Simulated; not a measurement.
System: Mn₃GaN, space group Pm-3m (No. 221), 5 atoms in the cell, a database entry, rescaled.

```cif
data_structure
_symmetry_space_group_name_H-M 'P 1'
_symmetry_Int_Tables_number 1
_cell_length_a 3.8590
_cell_length_b 3.8590
_cell_length_c 3.8590
_cell_angle_alpha 90.000
_cell_angle_beta 90.000
_cell_angle_gamma 90.000
_cell_volume 57.47
loop_
_atom_site_label
_atom_site_type_symbol
_atom_site_fract_x
_atom_site_fract_y
_atom_site_fract_z
_atom_site_occupancy
Ga1 Ga 0.00000 0.00000 0.00000 1
Mn1 Mn 0.00000 0.50000 0.50000 1
Mn2 Mn 0.50000 0.00000 0.50000 1
Mn3 Mn 0.50000 0.50000 0.00000 1
N1 N 0.50000 0.50000 0.50000 1
```

Level of theory: DFT with PBE, PAW plane waves, no spin polarisation, 9×9×9 k mesh, 420 eV cutoff.

What will the band structure and density of states look like? The path is Γ–X–M–Γ–R–X–R–M.

A metal: bands cross the Fermi level along this path. At R the nearest levels lie 1.17 eV below and 0.12 eV above the Fermi level. The density of states at the Fermi level isn't well fixed here: it changes fast, and within 0.3 eV it runs from 4.5 to 10 per eV and cell. By projected weight, the states within 0.3 eV of the Fermi level are Mn almost alone.

The run has no spin polarisation, so a magnetic state may lie lower. The cell is at −17 GPa in this functional.

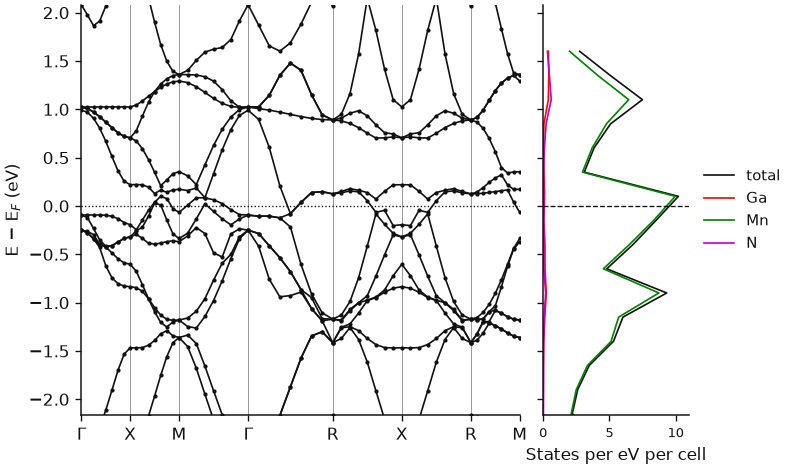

Band structure and density of states. Energies are counted from the Fermi level. The path runs straight from each named point to the next. The partial curves are projected on Löwdin-orthogonalised atomic shells.

Run time: the run behind this (5 atoms in its input) took 48 s of wall time on one thread (processor not recorded). The program was a development build.
